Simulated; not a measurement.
**Run report: Ge2Sb2Te5, geometry relaxation (part 3 of 3)**

The same run, continued: Ge2Sb2Te5 (9 atoms in the cell); DFT, r2SCAN+rVV10, plane waves, PAW, no spin polarisation; cutoff 500 eV, 4×4×4 k-mesh, Fermi–Dirac smearing of 0.03 eV. The structure derives from a Materials Project entry. The geometry comes from this level: PBEsol.

Geometry of the input (Å; fractional positions):
```
6.7471  -3.0028  -0.0435
6.7471  3.0028  -0.0435
-6.7826  0.0000  6.7195
Ge 0.4896  0.4896  -0.0015
Ge 0.2854  0.2854  0.2035
Sb 0.1091  0.1091  0.4264
Sb 0.8912  0.8912  0.5815
Te 0.4109  0.4109  0.6021
Te 0.2135  0.2135  0.8156
Te 0.0057  0.0057  0.0001
Te 0.8002  0.8002  0.1907
Te 0.5944  0.5944  0.3816
```

## Output, continued
```
  k-point 2: bands = ["-29.5278", "-29.5196", "-29.4675", "-29.4575", "-29.4490", "-29.1942", "-29.1878", "-29.1625", "-29.1558", "-29.1479", "-29.1426", "-29.1403", "-29.1195", "-29.1139", "-29.1062", "-29.0938", "-29.0913", "-29.0911", "-29.0479", "-29.0419", "-28.9525", "-28.9383", "-28.7904", "-28.7579", "-28.7246", "-21.8481", "-21.8422", "-21.8349", "-21.8332", "-21.8328", "-21.8288", "-21.8265", "-21.8053", "-21.8031", "-21.7991", "-16.9379", "-16.9274", "-16.9141", "-16.9073", "-16.9016", "-16.8602", "-16.8484", "-16.8375", "-16.8334", "-16.8218", "-4.7542", "-4.0119", "-3.1122", "-2.8930", "-2.6675", "-0.7963", "0.0853", "0.9056", "1.4836", "2.9472", "2.9904", "3.5116", "4.3153", "4.5764", "4.8049", "5.3678", "5.5289", "6.0807", "6.4130", "6.7525", "7.3337", "7.3976", "7.7041", "7.7992", "9.5014", "10.0959", "10.2873", "11.1100", "11.1766", "11.3305", "11.9872", "12.4193", "12.6315", "13.1306", "13.4569", "13.8906", "14.0670", "14.3362"]
  k-point 23: bands = ["-29.5278", "-29.5196", "-29.4675", "-29.4575", "-29.4490", "-29.1942", "-29.1878", "-29.1625", "-29.1558", "-29.1479", "-29.1426", "-29.1403", "-29.1195", "-29.1139", "-29.1062", "-29.0938", "-29.0912", "-29.0911", "-29.0479", "-29.0419", "-28.9525", "-28.9383", "-28.7904", "-28.7579", "-28.7246", "-21.8481", "-21.8425", "-21.8356", "-21.8331", "-21.8325", "-21.8285", "-21.8265", "-21.8052", "-21.8030", "-21.7990", "-16.9379", "-16.9274", "-16.9141", "-16.9073", "-16.9016", "-16.8602", "-16.8484", "-16.8375", "-16.8334", "-16.8218", "-4.6935", "-4.2585", "-2.9383", "-2.7606", "-2.6452", "-0.7919", "-0.1095", "0.8788", "1.5690", "2.8767", "2.9688", "3.7692", "4.2513", "4.4182", "4.5544", "5.4220", "5.5538", "6.0870", "6.3439", "6.7024", "7.3420", "7.3858", "7.7173", "8.0723", "9.4862", "10.3361", "10.5615", "10.6861", "11.1792", "11.2287", "12.1044", "12.5994", "12.6913", "13.3528", "13.5878", "13.7085", "14.2507", "14.4022"]
--- Relaxed structure (8 steps of the walk, 7 accepted, 1 SCFs on fresh bases) ---
  F+E_penalty+E_count = -56562.18491225 eV   max|allowed force component| = 3.591e-3 eV/Å   (the final SCF, on the basis selected at the relaxed cell)
  cell:  # Å, volume = 278.6951 Å³
    - [6.864976209596464, -3.0232641455102347, -0.07587499795581898]
    - [6.864976209596464, 3.0232641455102347, -0.07587499795581898]
    - [-6.932885287431622, 2.996650556375843e-17, 6.790670267246764]
  atoms:
    - { symbol: Ge, position: [0.48533228482569457, 0.48533228482569457, -0.003725475142365514] }
    - { symbol: Ge, position: [0.2854852947793934, 0.2854852947793934, 0.21023876858058535] }
    - { symbol: Sb, position: [0.10573841191631514, 0.10573841191631514, 0.4274284704478835] }
    - { symbol: Sb, position: [0.88897565706335, 0.88897565706335, 0.5816526412769348] }
    - { symbol: Te, position: [0.41141274127264305, 0.41141274127264305, 0.5994787913085691] }
    - { symbol: Te, position: [0.2147836888488972, 0.2147836888488972, 0.8118219711826183] }
    - { symbol: Te, position: [0.007148219910597766, 0.007148219910597763, -0.0019672359734749043] }
    - { symbol: Te, position: [0.8044628451462837, 0.8044628451462837, 0.19497803535704314] }
    - { symbol: Te, position: [0.596660856136825, 0.596660856136825, 0.3800940329622057] }
```

## File v_z.tsv
```
# z_ang	v_es[eV]	v_tot[eV]
# format = dft-planar-average/11
# xc	r2scan
# density_cutoff_ev	2500
# datasets	Ge=:simpson_from_first_knot:soft:shift=0	Sb=:simpson_from_first_knot:soft:shift=0	Te=:simpson_from_first_knot:soft:shift=0
# lattice	6.864976210	-3.023264146	-0.075874998
# lattice	6.864976210	3.023264146	-0.075874998
# lattice	-6.932885287	0.000000000	6.790670267
# sites	9
# site	32	6.689417470	-0.000000000	-0.098947646
# site	32	2.462138248	-0.000000000	1.384339763
# site	51	-1.511529190	0.000000000	2.886480002
# site	51	8.173062434	-0.000000000	3.814909245
# site	52	1.492559670	-0.000000000	4.008430922
# site	52	-2.679298772	0.000000000	5.480221898
# site	52	0.111783341	-0.000000000	-0.014443593
# site	52	9.693476234	-0.000000000	1.201954314
# site	52	5.556976836	-0.000000000	2.490549966
0.000000	7.953331e0	-1.711448e0
0.121307	7.842870e0	-1.860112e0
0.242614	7.630528e0	-2.102969e0
0.363920	7.323185e0	-2.450035e0
0.485227	6.950314e0	-2.864123e0
0.606534	6.568596e0	-3.288674e0
0.727841	6.241161e0	-3.670975e0
0.849147	6.028275e0	-3.922713e0
0.970454	5.977349e0	-3.987544e0
1.091761	6.103580e0	-3.880564e0
1.213068	6.375730e0	-3.627069e0
1.334374	6.723878e0	-3.282525e0
1.455681	7.066121e0	-2.943527e0
1.576988	7.336404e0	-2.674070e0
1.698295	7.495719e0	-2.510805e0
1.819601	7.531273e0	-2.484697e0
1.940908	7.440527e0	-2.598453e0
2.062215	7.219234e0	-2.848293e0
2.183522	6.872214e0	-3.227513e0
2.304828	6.436831e0	-3.694509e0
2.426135	5.981699e0	-4.192284e0
2.547442	5.581022e0	-4.646499e0
2.668749	5.297392e0	-4.964109e0
2.790055	5.176677e0	-5.105043e0
2.911362	5.244798e0	-5.077217e0
3.032669	5.498298e0	-4.873651e0
3.153976	5.892991e0	-4.511051e0
3.275282	6.342743e0	-4.077773e0
3.396589	6.741807e0	-3.697338e0
3.517896	7.005637e0	-3.468515e0
3.639203	7.101559e0	-3.421296e0
3.760509	7.034996e0	-3.540204e0
3.881816	6.816528e0	-3.813215e0
4.003123	6.461897e0	-4.219554e0
4.124430	5.997574e0	-4.733060e0
4.245736	5.452834e0	-5.328026e0
4.367043	4.871558e0	-5.940519e0
4.488350	4.326934e0	-6.494539e0
4.609657	3.905975e0	-6.924358e0
4.730963	3.682065e0	-7.136791e0
4.852270	3.693663e0	-7.084581e0
4.973577	3.936436e0	-6.818059e0
5.094884	4.366821e0	-6.376912e0
5.216190	4.916973e0	-5.781168e0
5.337497	5.516431e0	-5.104836e0
5.458804	6.109600e0	-4.417625e0
5.580111	6.649578e0	-3.763189e0
5.701417	7.086644e0	-3.203401e0
5.822724	7.385934e0	-2.771270e0
5.944031	7.542200e0	-2.464151e0
6.065338	7.576640e0	-2.272503e0
6.186644	7.523627e0	-2.163006e0
6.307951	7.412962e0	-2.120198e0
6.429258	7.280103e0	-2.130677e0
6.550565	7.182228e0	-2.107213e0
6.671871	7.186190e0	-1.967351e0
6.793178	7.344254e0	-1.685607e0
6.914485	7.675317e0	-1.226203e0
7.035792	8.158415e0	-6.070346e-1
7.157098	8.737915e0	7.184316e-2
7.278405	9.339066e0	7.594358e-1
7.399712	9.890825e0	1.416069e0
7.521019	1.034562e1	1.940600e0
7.642325	1.067938e1	2.292219e0
7.763632	1.086882e1	2.481633e0
7.884939	1.088846e1	2.472726e0
8.006246	1.072435e1	2.248001e0
8.127552	1.037096e1	1.818211e0
8.248859	9.844220e0	1.184638e0
8.370166	9.195633e0	4.024338e-1
8.491473	8.511537e0	-4.144690e-1
8.612779	7.892337e0	-1.149878e0
8.734086	7.422447e0	-1.697545e0
8.855393	7.149832e0	-2.023664e0
8.976700	7.081091e0	-2.171565e0
9.098006	7.185323e0	-2.161483e0
9.219313	7.401402e0	-2.021664e0
9.340620	7.649474e0	-1.845823e0
9.461927	7.851760e0	-1.712554e0
9.583233	7.957571e0	-1.660022e0
```

## Trajectory as extended XYZ (Å, eV, eV/Å), 9 frames, from step=1 to step=9
```
9
Lattice="6.7471 -3.0027 -0.0435 6.7471 3.0027 -0.0435 -6.7826 0.0000 6.7195" Properties=species:S:1:pos:R:3:forces:R:3 step=1 energy=-56562.14831 pressure_GPa=0.88
Ge    6.6170    0.0000   -0.0524   -0.1036   0.0000   0.0064
Ge    2.4709    0.0000    1.3425   -0.0899   0.0000   0.0041
Sb   -1.4201    0.0000    2.8556   -0.0859   0.0000   0.0350
Sb    8.0817    0.0000    3.8299   -0.0386   0.0000  -0.0146
Te    1.4611    0.0000    4.0098    0.0819   0.0000  -0.0394
Te   -2.6504    0.0000    5.4619    0.1160   0.0000  -0.0609
Te    0.0755    0.0000    0.0003    0.0183   0.0000  -0.0134
Te    9.5050    0.0000    1.2115    0.0545   0.0000   0.0075
Te    5.4327    0.0000    2.5125    0.0472   0.0000   0.0752
9
Lattice="6.8316 -3.0371 -0.0434 6.8316 3.0371 -0.0434 -6.8669 0.0000 6.7962" Properties=species:S:1:pos:R:3:forces:R:3 step=2 energy=-56562.16595 pressure_GPa=-0.57
Ge    6.6810    0.0000   -0.0426   -0.0955   0.0000   0.0141
Ge    2.4944    0.0000    1.3467   -0.1497   0.0000   0.0700
Sb   -1.4640    0.0000    2.8860   -0.0155   0.0000   0.0478
Sb    8.1816    0.0000    3.8810   -0.0705   0.0000  -0.0427
Te    1.4727    0.0000    4.0240    0.0183   0.0000  -0.0649
Te   -2.6495    0.0000    5.5059    0.0546   0.0000  -0.0291
Te    0.0951    0.0000    0.0044    0.0670   0.0000  -0.0143
Te    9.6122    0.0000    1.2510    0.0988   0.0000   0.0521
Te    5.5226    0.0000    2.5620    0.0925   0.0000  -0.0329
9
Lattice="6.8228 -3.0267 -0.0518 6.8228 3.0267 -0.0518 -6.8666 0.0000 6.7800" Properties=species:S:1:pos:R:3:forces:R:3 step=3 energy=-56562.17635 pressure_GPa=-0.14
Ge    6.6677    0.0000   -0.0512   -0.0800   0.0000  -0.0040
Ge    2.4701    0.0000    1.3460   -0.0757   0.0000   0.0533
Sb   -1.4543    0.0000    2.8861   -0.0464   0.0000   0.0331
Sb    8.1621    0.0000    3.8472   -0.0363   0.0000  -0.0210
Te    1.4748    0.0000    4.0151    0.0311   0.0000  -0.0402
Te   -2.6584    0.0000    5.4906    0.0699   0.0000  -0.0185
Te    0.0879    0.0000   -0.0071    0.0403   0.0000   0.0075
Te    9.6165    0.0000    1.2348    0.0469   0.0000   0.0102
Te    5.5135    0.0000    2.5409    0.0499   0.0000  -0.0204
9
Lattice="6.8341 -3.0224 -0.0603 6.8341 3.0224 -0.0603 -6.8864 0.0000 6.7777" Properties=species:S:1:pos:R:3:forces:R:3 step=4 energy=-56562.18069 pressure_GPa=0.07
Ge    6.6658    0.0000   -0.0630   -0.0275   0.0000  -0.0151
Ge    2.4543    0.0000    1.3546   -0.0055   0.0000   0.0380
Sb   -1.4621    0.0000    2.8920   -0.0525   0.0000   0.0000
Sb    8.1667    0.0000    3.8221   -0.0150   0.0000   0.0001
Te    1.4787    0.0000    4.0067    0.0312   0.0000  -0.0052
Te   -2.6659    0.0000    5.4845    0.0383   0.0000  -0.0084
Te    0.0927    0.0000   -0.0100    0.0033   0.0000  -0.0074
Te    9.6435    0.0000    1.2213    0.0237   0.0000  -0.0019
Te    5.5289    0.0000    2.5221    0.0039   0.0000   0.0000
9
Lattice="6.8622 -3.0230 -0.0713 6.8622 3.0230 -0.0713 -6.9255 0.0000 6.7890" Properties=species:S:1:pos:R:3:forces:R:3 step=5 energy=-56562.18225 pressure_GPa=0.03
Ge    6.6985    0.0000   -0.0965   -0.0421   0.0000  -0.0216
Ge    2.4608    0.0000    1.3813   -0.0037   0.0000  -0.0063
Sb   -1.5101    0.0000    2.8842    0.0069   0.0000   0.0458
Sb    8.1582    0.0000    3.8096    0.0701   0.0000   0.0573
Te    1.4909    0.0000    4.0090    0.0137   0.0000   0.0109
Te   -2.6694    0.0000    5.4902    0.0110   0.0000  -0.0227
Te    0.1092    0.0000   -0.0107    0.0138   0.0000   0.0036
Te    9.6930    0.0000    1.2142   -0.0136   0.0000  -0.0302
Te    5.5599    0.0000    2.5017   -0.0560   0.0000  -0.0367
9
Lattice="6.8638 -3.0225 -0.0717 6.8638 3.0225 -0.0717 -6.9277 0.0000 6.7861" Properties=species:S:1:pos:R:3:forces:R:3 step=6 energy=-56562.18356 pressure_GPa=0.02
Ge    6.6885    0.0000   -0.1002    0.0036   0.0000   0.0128
Ge    2.4582    0.0000    1.3806    0.0140   0.0000   0.0108
Sb   -1.5064    0.0000    2.8899   -0.0029   0.0000  -0.0138
Sb    8.1727    0.0000    3.8114    0.0004   0.0000   0.0118
Te    1.4978    0.0000    4.0116   -0.0077   0.0000  -0.0074
Te   -2.6751    0.0000    5.4837   -0.0152   0.0000  -0.0032
Te    0.1101    0.0000   -0.0102   -0.0030   0.0000  -0.0122
Te    9.6943    0.0000    1.2073    0.0078   0.0000   0.0046
Te    5.5567    0.0000    2.4961    0.0029   0.0000  -0.0032
9
Lattice="6.8631 -3.0232 -0.0828 6.8631 3.0232 -0.0828 -6.9378 0.0000 6.7996" Properties=species:S:1:pos:R:3:forces:R:3 step=7 energy=-56562.18298 pressure_GPa=0.01 accepted=F
Ge    6.6868    0.0000   -0.0965    0.0034   0.0000  -0.0232
Ge    2.4657    0.0000    1.3886   -0.0031   0.0000  -0.0171
Sb   -1.5126    0.0000    2.8895   -0.0344   0.0000  -0.0088
Sb    8.1600    0.0000    3.8165    0.0420   0.0000  -0.0252
Te    1.4902    0.0000    4.0002    0.0031   0.0000   0.0337
Te   -2.6857    0.0000    5.4794    0.0176   0.0000  -0.0024
Te    0.1175    0.0000   -0.0187   -0.0202   0.0000   0.0105
Te    9.6877    0.0000    1.1887    0.0000   0.0000   0.0264
Te    5.5488    0.0000    2.4814   -0.0085   0.0000   0.0060
9
Lattice="6.8650 -3.0233 -0.0759 6.8650 3.0233 -0.0759 -6.9329 0.0000 6.7907" Properties=species:S:1:pos:R:3:forces:R:3 step=8 energy=-56562.18380 pressure_GPa=0.00
Ge    6.6894    0.0000   -0.0989    0.0008   0.0000  -0.0023
Ge    2.4621    0.0000    1.3843   -0.0031   0.0000   0.0025
Sb   -1.5115    0.0000    2.8865    0.0008   0.0000  -0.0026
Sb    8.1731    0.0000    3.8149    0.0012   0.0000   0.0002
Te    1.4926    0.0000    4.0084    0.0030   0.0000  -0.0025
Te   -2.6793    0.0000    5.4802   -0.0029   0.0000   0.0027
Te    0.1118    0.0000   -0.0144    0.0036   0.0000   0.0022
Te    9.6935    0.0000    1.2020   -0.0011   0.0000  -0.0017
Te    5.5570    0.0000    2.4905   -0.0023   0.0000   0.0016
9
Lattice="6.8650 -3.0233 -0.0759 6.8650 3.0233 -0.0759 -6.9329 0.0000 6.7907" Properties=species:S:1:pos:R:3:forces:R:3 step=9 energy=-56562.18491 pressure_GPa=0.01
Ge    6.6894    0.0000   -0.0989    0.0007   0.0000  -0.0023
Ge    2.4621    0.0000    1.3843   -0.0031   0.0000   0.0025
Sb   -1.5115    0.0000    2.8865    0.0007   0.0000  -0.0026
Sb    8.1731    0.0000    3.8149    0.0011   0.0000   0.0002
Te    1.4926    0.0000    4.0084    0.0031   0.0000  -0.0025
Te   -2.6793    0.0000    5.4802   -0.0028   0.0000   0.0027
Te    0.1118    0.0000   -0.0144    0.0036   0.0000   0.0022
Te    9.6935    0.0000    1.2020   -0.0011   0.0000  -0.0016
Te    5.5570    0.0000    2.4905   -0.0023   0.0000   0.0016
```

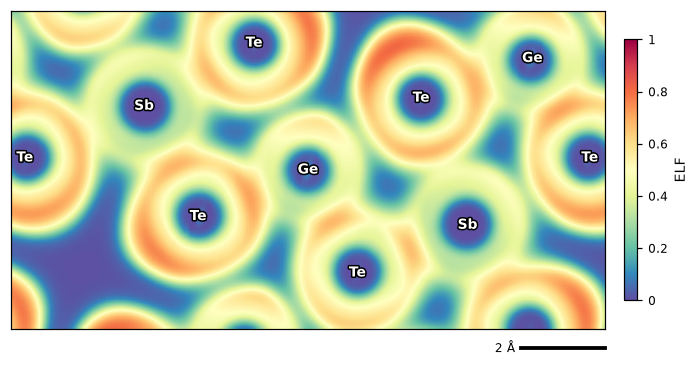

Electron localisation function on the (010) plane of the conventional cell. The section cuts through Ge, Sb and Te sites. Ge–Te (2.72 Å): the ELF is about 0.70 at the midpoint. Sb–Te (2.84 Å): the ELF is about 0.65 at the midpoint. Ge–Te (2.80 Å): the ELF is about 0.70 at the midpoint. Sb–Te (2.93 Å): the ELF is about 0.65 at the midpoint. Sb–Te (3.02 Å): the ELF is about 0.60 at the midpoint. The fields are those of the smooth PAW valence density.

Timing: the r2SCAN+rVV10 relaxation behind this (9 atoms in its input) needed 6.9 min of wall time on 4 threads of Arm Neoverse V1, with a peak memory of 2.1 GiB. The command was `dft run input.yaml --threads 4 --pin off --max-ram 4608MiB --backend cpu --events-out ev --progress --plain --runs-dir out`. The host was shared, so the time is rough. The program was a development build.
